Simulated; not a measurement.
**Energy of SnO2 along a shift of atoms along one path**

System: SnO2 (3 atoms in the cell).
Method: DFT PBE, scalar-relativistic, plane waves, PAW, PAW set soft_1, no spin polarisation.

The 6 runs differ only in the geometry, by a shift of atoms along one path in a fixed cell. The shift s is measured from run 4: O2 moves along the Cartesian direction (0.00, 0.00, 1.00), and O3 with it in fixed proportion. The structure derives from a Materials Project entry.

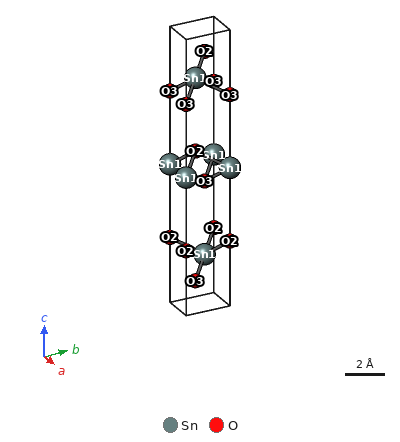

Figure 1. The structure of run 4 (ball-and-stick view of the cell 3 times as large as that of the calculation, set on its symmetry axes, seen slightly off an axis; atoms are numbered from 1 in the order of the input).

**Input of run 4**
```yaml
crystal:
  lattice:
    - [1.60226684, 0.9250691914, 4.8741482374]
    - [-1.60226684, 0.9250691914, 4.8741482374]
    - [0.0, -1.8501383828, 4.8741482374]
  atoms:
    - { symbol: Sn, position: [0.5, 0.5, 0.5] }
    - { symbol: O, position: [0.2348826742, 0.2348826742, 0.2348826742] }
    - { symbol: O, position: [0.7651173258, 0.7651173258, 0.7651173258] }
basis:
  ecutwfc: 520.0
kpoints:
  mp_grid: { grid: [12, 12, 12] }
hamiltonian:
  xc: pbe
  pseudopotentials: { kind: paw, paw: { folder: soft_1 } }
scf:
  occupations: { method: gaussian, width: 0.05 }
output:
  forces: true
  stress: true
  eigenvalues: true
```

Command:
```bash
dft run input.yaml --threads 1 --pin off --max-ram 2048MiB --backend cpu --events-out ev --progress --plain --runs-dir out
```

Run 5 differs from it as follows:
```diff
-    - { symbol: O, position: [0.2348826742, 0.2348826742, 0.2348826742] }
-    - { symbol: O, position: [0.7651173258, 0.7651173258, 0.7651173258] }
+    - { symbol: O, position: [0.246404375, 0.246404375, 0.246404375] }
+    - { symbol: O, position: [0.753595625, 0.753595625, 0.753595625] }
```

**Results, with one run withheld**

| run | shift s of O2 (Å) | free energy per atom, from the lowest run given (meV) | pressure (GPa) | gap on the mesh (eV) | force along the path (eV/Å) |
| --- | --- | --- | --- | --- | --- |
| 1 | −0.2527 | 379.76 | 31.36 | 2.55 | 8.686 |
| 2 | −0.1685 | 176.42 | 20.90 | 2.50 | 5.818 |
| 3 | −0.0842 | 51.55 | 11.79 | 2.37 | 3.107 |
| 4 | 0.0000 | 0.00 | 3.99 | 2.20 | 0.600 |
| 5 | 0.1685 | ? | ? | ? | ? |
| 6 | 0.2527 | 224.16 | −12.31 | 1.47 | −5.584 |

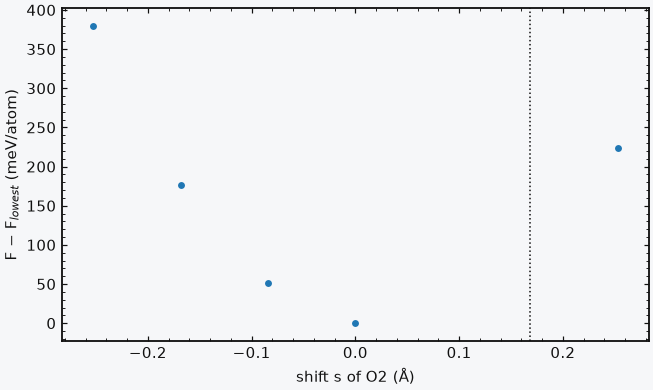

Figure 2. Free energy per atom of the runs given; the dotted line marks run 5.

Fit the runs given and predict run 5.

A cubic polynomial in the coordinate, fitted to the 5 runs given, misses them by at most 0.07 meV per atom. With x = s + 0.0505, it reads F = 22.523 − 693.76 x + 4976.7 x² − 1633.2 x³ (meV per atom). At run 5 it gives 92.12 meV per atom, and the run itself gives 92.60. The slope of the fit gives a force −dF/ds of −3.753 eV/Å along the path (summed over the atoms that move), and the printed forces give −3.749 eV/Å. The fit has its minimum at s = 0.0218 Å. The gap on the mesh goes, without turning, from 2.55 eV in run 1 to 1.47 eV in run 6; run 5 has 1.73 eV. These are gaps of this functional on this mesh, which can miss the band edges; they aren't the measured gap.

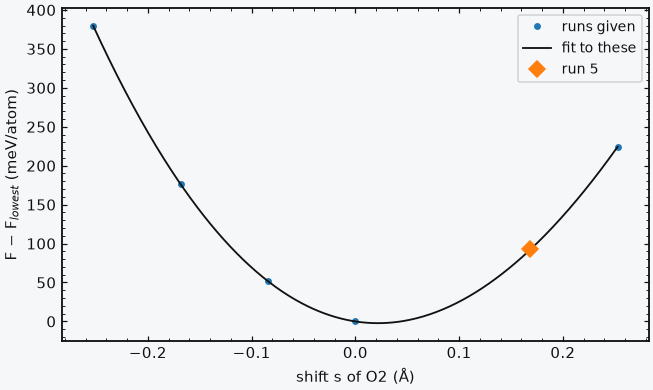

Figure 3. The fit and the withheld run.

**Output, shortened to warnings, some set-up lines, iterations and results (run 5)**
```
Basis set: ecut = 520 eV, 1171 PW (Γ), FFT grids on a1−a3, a2−a3, a3, exchange–correlation on 48×48×80 points (8 copies of the dense FFT grid, shifted against one another)
Symmetry: 12 space group operations
k-points: 189 of 1728
Initial density: superposition of atomic densities (chi_scale 0.1, normalization cell, long waves kept (reshape's long-wave potential 0.15 eV rms))
[...]
SCF iter   1: F=—  HF=-7158.561250 eV  |F-HF|=—  |Δ(HF+E_count)|=         —  Δρ=5.44e-2  dr2=9.23e-1  ethr=3.10e-3  ⟨swp⟩=6.2  Hψ=18879  notcnv=0
SCF iter   2: F=—  HF=-7158.338422 eV  |F-HF|=—  |Δ(HF+E_count)|=   2.23e-1  Δρ=2.33e-2  dr2=1.09e-1  ethr=3.10e-3  ⟨swp⟩=3.0  Hψ=7947  notcnv=0
SCF iter   3: F=—  HF=-7158.343535 eV  |F-HF|=—  |Δ(HF+E_count)|=   5.11e-3  Δρ=5.57e-3  dr2=7.20e-3  ethr=4.19e-4  ⟨swp⟩=2.0  Hψ=3969  notcnv=0
SCF iter   4: F=—  HF=-7158.345321 eV  |F-HF|=—  |Δ(HF+E_count)|=   1.79e-3  Δρ=1.63e-3  dr2=1.10e-3  ethr=2.77e-5  ⟨swp⟩=2.0  Hψ=5076  notcnv=0
SCF iter   5: F=—  HF=-7158.345088 eV  |F-HF|=—  |Δ(HF+E_count)|=   2.32e-4  Δρ=4.52e-4  dr2=4.81e-5  ethr=4.23e-6  ⟨swp⟩=2.1  Hψ=4296  notcnv=0
SCF iter   6: F=—  HF=-7158.345083 eV  |F-HF|=—  |Δ(HF+E_count)|=   5.03e-6  Δρ=1.28e-4  dr2=1.97e-6  ethr=1.85e-7  ⟨swp⟩=2.2  Hψ=4302  notcnv=0
SCF iter   7: F=-7158.345087 eV  HF=-7158.345087 eV  |F-HF|=3.88e-8  |Δ(HF+E_count)|=   3.12e-6  Δρ=1.17e-5  dr2=2.19e-8  ethr=3.85e-10  ⟨swp⟩=4.6  Hψ=16279  notcnv=0
SCF 1 converged in 7 iterations: F = -7158.345087 eV  dr2 = 2.19e-8
SCF converged after 7 iterations
Free energy (F): -7158.345087 eV
Harris-Foulkes:  -7158.345087 eV  (|F-HF|=3.88e-8)
Internal energy: -7158.345087 eV  (E = F + TS)
E sigma→0 (E₀):  -7158.345087 eV
Fermi energy:    6.995341 eV
--- Per-component energies (eV) ---
  E_band       = -130.518973
  E_kinetic    = 501.061207
  E_local      = -1983.064477  (includes V_loc(G=0)·N_el)
  E_nonlocal   = 248.986422
  E_hartree    = 887.953792
  E_xc         = -266.903711
  E_vxc        = -260.405880  (∫ρ·V_xc dr)
  E_paw        = -4696.840382  (= ΣΔE_a)
  E_vpaw       = -413.003338  (= ΣTr[D̂ρ^β])
  E_aug_tail   = 0.000476  (compensation charges beyond the density's cutoff)
  E_ewald      = -1849.538414
  E_smearing   = -0.000000  (= −TS)
  E_closure    = -0.000000  (closes the sum)
  Σ components = -7158.345087   (vs F -7158.345087, Δ=0.00e0)
--- Forces (eV/Å), atoms counted from 1 ---
  atom   1  Sn     0.00000000    -0.00000000     0.00000000
  atom   2  O     -0.00000000    -0.00000000    -1.87434624
  atom   3  O      0.00000000     0.00000000     1.87434624
  max |Σ_I F_I| component: 4.44e-16 eV/Å
--- Stress (GPa, compression-positive) ---
       -4.641148       0.000000      -0.000000
        0.000000      -4.641148       0.000000
       -0.000000       0.000000     -14.679234
  P = ⅓ Tr σ = -7.9872 GPa (-79.872 kbar)
```

Timing: 6 timed runs behind this (PBE single point; inputs of 3 atoms) took 18 to 23 s of wall time each (median 19 s), on one thread of Arm Neoverse N1. The hosts were shared, so the times are rough. The program was a development build.
